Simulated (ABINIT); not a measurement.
Optical-spectrum calculation of TiAl3 (part 1 of 2)

- system: TiAl3 (4 atoms in the cell)
- method: Kohn-Sham DFT of a periodic cell, LDA, PseudoDojo NC SR LDA v0.4.1 standard, no spin polarisation (ABINIT 10.8.3)

The structure derives from a Materials Project entry.

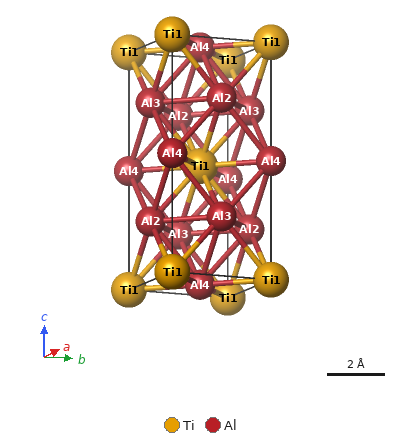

*The structure (ball-and-stick view of the cell 2 times as large as that of the calculation, set on its symmetry axes, seen at an oblique angle; atoms are numbered from 1 in the order of the input). An atom can appear more than once, as a periodic image.*

Near neighbours in the periodic cell (some may lie outside the picture): Ti has 12 Al at 2.70 to 2.87 Å; Al has 8 Al at 2.70 to 2.87 Å and 4 Ti at 2.70 to 2.87 Å.

## Input
```
ndtset 3

pp_dirpath "./"
pseudos "Ti.upf, Al.upf"

acell 5.0624878778 5.0624878778 5.0624878778 Angstrom
rprim
    -0.3775034760     0.3775034760     0.8455662311
     0.3775034760    -0.3775034760     0.8455662311
     0.3775034760     0.3775034760    -0.8455662311
ntypat 2
znucl 22 13
natom 4
typat 1 2 2 2
xred
            0.0            0.0            0.0
            1/4            3/4            1/2
            3/4            1/4            1/2
            1/2            1/2            0.0

ecut 35.0

ngkpt 16 16 16
nshiftk 1
shiftk 0.0 0.0 0.0
istwfk *1

ixc 7

occopt 6
tsmear 0.00499791

nstep 80

iomode 3
prteig 0
prtebands 0

nband1 15
tolvrs1 1.0e-12
prtden1 1
prtwf1 0
kptopt1 1

iscf2 -3
getden2 1
nband2 26
nbdbuf2 4
tolwfr2 1.0e-12
nstep2 120
prtden2 0
kptopt2 1

optdriver3 8
wfk_task3 "wfk_optics_fullbz"
getwfk3 2
nband3 22
kptopt3 1
prtevk3 1
inclvkb3 2
```

## File optic.abi
```
&FILES
 ddkfile_1 = 'runo_DS3_1_EVK.nc',
 ddkfile_2 = 'runo_DS3_2_EVK.nc',
 ddkfile_3 = 'runo_DS3_3_EVK.nc',
 wfkfile = 'runo_DS3_WFK.nc'
/
&PARAMETERS
 broadening = 0.001837,
 domega = 0.002,
 maxomega = 0.8,
 scissor = 0.000000,
 tolerance = 0.002
/
&COMPUTATIONS
 num_lin_comp = 2,
 lin_comp = 11,33,
 num_nonlin_comp = 0
/
```

Command:
```bash
mpirun --bind-to none -np 4 abinit run.abi > log 2>&1
optic optic.abi > optic.log 2>&1
```

## The program's output
```
.Version 10.8.3 of ABINIT
 DATASET    1 : space group I4/m m m (#139); Bravais tI (body-center tetrag.)
================================================================================
 Values of the parameters that define the memory need for DATASET  1.
     intxc =       0    ionmov =       0      iscf =       7    lmnmax =       6
     lnmax =       6     mgfft =      54  mpssoang =       3    mqgrid =    3001
     natom =       4  nloc_mem =       1    nspden =       1   nspinor =       1
    nsppol =       1      nsym =      16    n1xccc =    2501    ntypat =       2
    occopt =       6   xclevel =       1
       mpw =        4234          nfft =      157464          nkpt =         349
================================================================================
================================================================================

 DATASET    2 : space group I4/m m m (#139); Bravais tI (body-center tetrag.)
================================================================================
 Values of the parameters that define the memory need for DATASET  2.
     intxc =       0    ionmov =       0      iscf =      -3    lmnmax =       6
     lnmax =       6     mgfft =      54  mpssoang =       3    mqgrid =    3001
     natom =       4  nloc_mem =       1    nspden =       1   nspinor =       1
    nsppol =       1      nsym =      16    n1xccc =    2501    ntypat =       2
    occopt =       6   xclevel =       1
       mpw =        4234          nfft =      157464          nkpt =         349
================================================================================
================================================================================

 DATASET    3 : space group I4/m m m (#139); Bravais tI (body-center tetrag.)
================================================================================
 Values of the parameters that define the memory need for DATASET  3.
     intxc =       0    ionmov =       0      iscf =       7    lmnmax =       6
     lnmax =       6     mgfft =      54  mpssoang =       3    mqgrid =    3001
     natom =       4  nloc_mem =       1    nspden =       1   nspinor =       1
    nsppol =       1      nsym =      16    n1xccc =    2501    ntypat =       2
    occopt =       6   xclevel =       1
       mpw =        4234          nfft =      157464          nkpt =         349
================================================================================
================================================================================

--------------------------------------------------------------------------------
------------- Echo of variables that govern the present computation ------------
--------------------------------------------------------------------------------
 -outvars: echo values of preprocessed input variables --------
            acell      9.5667156048E+00  9.5667156048E+00  9.5667156048E+00 Bohr
              amu      4.78800000E+01  2.69815390E+01
             ecut      3.50000000E+01 Hartree
           getden1          0
           getden2          1
           getden3          0
           getwfk1          0
           getwfk2          0
           getwfk3          2
             iscf1          7
             iscf2         -3
             iscf3          7
                       outvar_i_n : Printing only first  50 k-points.
              ixc           7
           jdtset        1    2    3
                       outvar_i_n : Printing only first  50 k-points.
         kptrlatt       16    0    0      0   16    0      0    0   16
          kptrlen      1.15566989E+02
            natom           4
            nband1         15
            nband2         26
            nband3         22
           nbdbuf1          0
           nbdbuf2          4
           nbdbuf3          0
           ndtset           3
            ngfft          54      54      54
             nkpt         349
            nstep1         80
            nstep2        120
            nstep3         80
             nsym          16
           ntypat           2
                       prtocc : prtvol=0, do not print more k-points.
                       prtocc : prtvol=0, do not print more k-points.
                       prtocc : prtvol=0, do not print more k-points.
           occopt           6
        optdriver1          0
        optdriver2          0
        optdriver3          8
           prtden1          1
           prtden2          0
           prtden3          1
        prtebands           0
           prteig           0
           prtevk1          0
           prtevk2          0
           prtevk3          1
            prtwf1          0
            prtwf2          1
            prtwf3          1
            rprim     -3.7750347600E-01  3.7750347600E-01  8.4556623110E-01
                       3.7750347600E-01 -3.7750347600E-01  8.4556623110E-01
                       3.7750347600E-01  3.7750347600E-01 -8.4556623110E-01
          spgroup         139
           tolvrs1     1.00000000E-12
           tolvrs2     0.00000000E+00
           tolvrs3     0.00000000E+00
           tolwfr1     0.00000000E+00
           tolwfr2     1.00000000E-12
           tolwfr3     0.00000000E+00
           tsmear      4.99791000E-03 Hartree
            typat      1  2  2  2
         wfk_task1          0
         wfk_task2          0
         wfk_task3          7
                       outvars : Printing only first  50 k-points.
           xangst      0.0000000000E+00  0.0000000000E+00  0.0000000000E+00
                       1.9111067711E+00  1.1413207662E-17  2.1403343974E+00
                       1.1413207662E-17  1.9111067711E+00  2.1403343974E+00
                      -6.4272269677E-18  3.9225603681E-17  4.2806687948E+00
            xcart      0.0000000000E+00  0.0000000000E+00  0.0000000000E+00
                       3.6114683947E+00  2.1567836700E-17  4.0446458290E+00
                       2.1567836700E-17  3.6114683947E+00  4.0446458290E+00
                      -1.2145698718E-17  7.4125648081E-17  8.0892916579E+00
             xred      0.0000000000E+00  0.0000000000E+00  0.0000000000E+00
                       2.5000000000E-01  7.5000000000E-01  5.0000000000E-01
                       7.5000000000E-01  2.5000000000E-01  5.0000000000E-01
                       5.0000000000E-01  5.0000000000E-01  8.5809901388E-18
            znucl       22.00000   13.00000

================================================================================

 chkinp: Checking input parameters for consistency, jdtset=   1.

 chkinp: Checking input parameters for consistency, jdtset=   2.

 chkinp: Checking input parameters for consistency, jdtset=   3.

================================================================================
== DATASET  1 ==================================================================

--- !DatasetInfo
iteration_state: {dtset: 1, }
dimensions: {natom: 4, nkpt: 349, mband: 15, nsppol: 1, nspinor: 1, nspden: 1, mpw: 4234, }
cutoff_energies: {ecut:  35.0, pawecutdg:  -1.0, }
electrons: {nelect:   2.10000000E+01, charge:   0.00000000E+00, occopt:   6.00000000E+00, tsmear:   4.99791000E-03, }
meta: {optdriver: 0, ionmov: 0, optcell: 0, iscf: 7, paral_kgb: 0, }
...

 Exchange-correlation functional for the present dataset will be:
  LDA: Perdew-Wang 92 LSD fit to Ceperley-Alder data - ixc=7
  J.P.Perdew and Y.Wang, PRB 45, 13244 (1992)

 Real(R)+Recip(G) space primitive vectors, cartesian coordinates (Bohr,Bohr^-1):
 R(1)= -3.6114684  3.6114684  8.0892917  G(1)=  0.0000000  0.1384478  0.0618101
 R(2)=  3.6114684 -3.6114684  8.0892917  G(2)=  0.1384478  0.0000000  0.0618101
 R(3)=  3.6114684  3.6114684 -8.0892917  G(3)=  0.1384478  0.1384478  0.0000000
 Unit cell volume ucvol=  4.2202495E+02 bohr^3
 Angles (23,13,12)=  1.35641745E+02  1.35641745E+02  6.45346926E+01 degrees

 getcut: wavevector=  0.0000  0.0000  0.0000  ngfft=  54  54  54
         ecut(hartree)=     35.000   => boxcut(ratio)=   2.12015

--- Pseudopotential description ------------------------------------------------
- pspini: atom type   1  psp file is ./Ti.upf
  22.00000  12.00000  180309                  znucl, zion, pspdat
12 -1012 2 -1 1568                            pspcod,pspxc,lmax,lloc,mmax
     nproj     2     2     2

- pspini: atom type   2  psp file is ./Al.upf
  13.00000   3.00000  180309                  znucl, zion, pspdat
12 -1012 2 -1 1854                            pspcod,pspxc,lmax,lloc,mmax
     nproj     2     2     2

   3.47902934E+02                                ecore*ucvol(ha*bohr**3)
--------------------------------------------------------------------------------

================================================================================

--- !BeginCycle
iteration_state: {dtset: 1, }
solver: {iscf: 7, nstep: 80, nline: 4, wfoptalg: 0, }
tolerances: {tolvrs: 1.00E-12, }
...

     iter   Etot(hartree)      deltaE(h)  residm     vres2
 ETOT  1  -66.283576694423    -6.628E+01 1.299E-01 6.928E+02
 ETOT  2  -64.067546699824     2.216E+00 1.133E-01 2.290E+04
 ETOT  3  -66.420689494007    -2.353E+00 2.101E-02 7.259E+02
 ETOT  4  -66.491590876174    -7.090E-02 2.627E-02 3.885E+01
 ETOT  5  -66.495724142165    -4.133E-03 5.425E-03 7.955E-01
 ETOT  6  -66.495831391873    -1.072E-04 6.260E-03 6.757E-02
 ETOT  7  -66.495842796330    -1.140E-05 2.209E-03 6.797E-04
 ETOT  8  -66.495842835814    -3.948E-08 2.867E-03 6.081E-03
 ETOT  9  -66.495843337885    -5.021E-07 2.053E-03 1.098E-03
 ETOT 10  -66.495843445774    -1.079E-07 1.781E-03 8.369E-05
 ETOT 11  -66.495843454824    -9.050E-09 1.691E-03 1.776E-06
 ETOT 12  -66.495843455126    -3.022E-10 1.213E-03 3.292E-08
 ETOT 13  -66.495843455152    -2.537E-11 1.005E-03 9.944E-11
 ETOT 14  -66.495843455155    -3.112E-12 1.035E-03 1.198E-09
 ETOT 15  -66.495843455151     3.638E-12 4.944E-04 8.523E-11
 ETOT 16  -66.495843455151     1.279E-13 9.625E-04 3.398E-12
 ETOT 17  -66.495843455156    -4.974E-12 3.746E-04 4.048E-13

 At SCF step   17       vres2   =  4.05E-13 < tolvrs=  1.00E-12 =>converged.

 Cartesian components of stress tensor (hartree/bohr^3)
  sigma(1 1)=  1.47419934E-04  sigma(3 2)=  0.00000000E+00
  sigma(2 2)=  1.47419934E-04  sigma(3 1)=  0.00000000E+00
  sigma(3 3)=  1.23315404E-04  sigma(2 1)=  0.00000000E+00

--- !ResultsGS
iteration_state: {dtset: 1, }
comment   : Summary of ground state results
lattice_vectors:
- [ -3.6114684,   3.6114684,   8.0892917, ]
- [  3.6114684,  -3.6114684,   8.0892917, ]
- [  3.6114684,   3.6114684,  -8.0892917, ]
lattice_lengths: [   9.56672,    9.56672,    9.56672, ]
lattice_angles: [135.642, 135.642,  64.535, ] # degrees, (23, 13, 12)
lattice_volume:   4.2202495E+02
convergence: {deltae: -4.974E-12, res2:  4.048E-13, residm:  3.746E-04, diffor: null, }
etotal    :  -6.64958435E+01
entropy   :   0.00000000E+00
fermie    :   3.07656826E-01
cartesian_stress_tensor: # hartree/bohr^3
- [  1.47419934E-04,   0.00000000E+00,   0.00000000E+00, ]
- [  0.00000000E+00,   1.47419934E-04,   0.00000000E+00, ]
- [  0.00000000E+00,   0.00000000E+00,   1.23315404E-04, ]
pressure_GPa:  -4.1009E+00
xred      :
- [  0.0000E+00,   0.0000E+00,   0.0000E+00, Ti]
- [  2.5000E-01,   7.5000E-01,   5.0000E-01, Al]
- [  7.5000E-01,   2.5000E-01,   5.0000E-01, Al]
- [  5.0000E-01,   5.0000E-01,   8.5810E-18, Al]
cartesian_forces: # hartree/bohr
- [  4.77820388E-32,   4.77820388E-32,   3.66104780E-49, ]
- [ -1.43346116E-31,  -1.43346116E-31,  -1.09831434E-48, ]
- [  4.77820388E-32,   4.77820388E-32,   3.66104780E-49, ]
- [  4.77820388E-32,   4.77820388E-32,   3.66104780E-49, ]
force_length_stats: {min:   6.75740073E-32, max:   2.02722022E-31, mean:   1.01361011E-31, }
...

 Integrated electronic density in atomic spheres:
```
